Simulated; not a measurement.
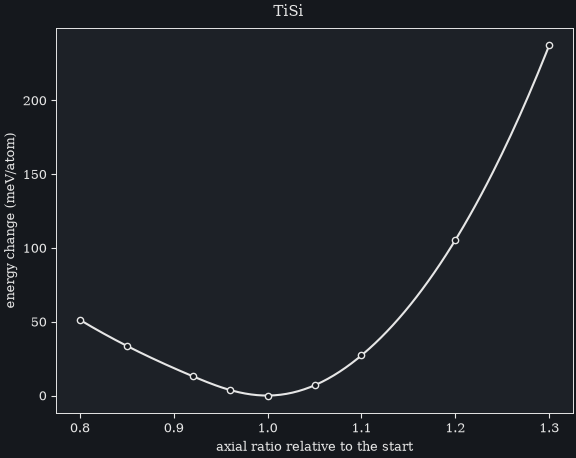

Energy change against relative axial ratio for TiSi, space group Cmmm (No. 65).

The energy change is 51 meV/atom at relative axial ratio 0.80 and 237 meV/atom at 1.30; the lowest computed point is at relative axial ratio 1.00 (0 meV/atom), and no other minimum shows.

Computed with an electronic-structure code: deformation of a crystal at fixed volume, lengths along the axis scaled against those across it, fractional coordinates fixed, by plane-wave density functional theory with PAW datasets, free energies less that of the undisturbed cell; scalar-relativistic. Level: PBEsol, no spin polarisation.

- wave cutoff: 420 eV
- k mesh: 18×24×24
- occupations: Gaussian
- smearing width: 0.15 eV
- k shift: (0, 0, 0) (mesh steps)
- start: relaxed
- path: axial
- axis direction: (0, 0, 1) (Cartesian unit vector)

The given structure:
```
CELL_PARAMETERS angstrom
3.79316 0.00000 0.00000
0.00000 1.80285 2.06599
0.00000 -1.80285 2.06599
ATOMIC_POSITIONS crystal
Ti 0.00000 0.05073 0.05073
Si 0.50000 0.55077 0.55077
```

Keep in mind: the atomic fractions, and in a volume scan the shape, are frozen while scaling, which makes layered, chain and framework solids too stiff.

Run times: 9 of the runs behind this (PBEsol single point; inputs of 2 atoms) took 31 to 44 s of wall time each (median 32 s), on one thread of Intel Xeon Platinum 8488C (Sapphire Rapids). Launch command: `dft run input.yaml --threads 1 --pin off --max-ram 2560MiB --backend cpu --events-out ev --progress --plain --runs-dir out`. The hosts were shared with other jobs. The program was a development build.
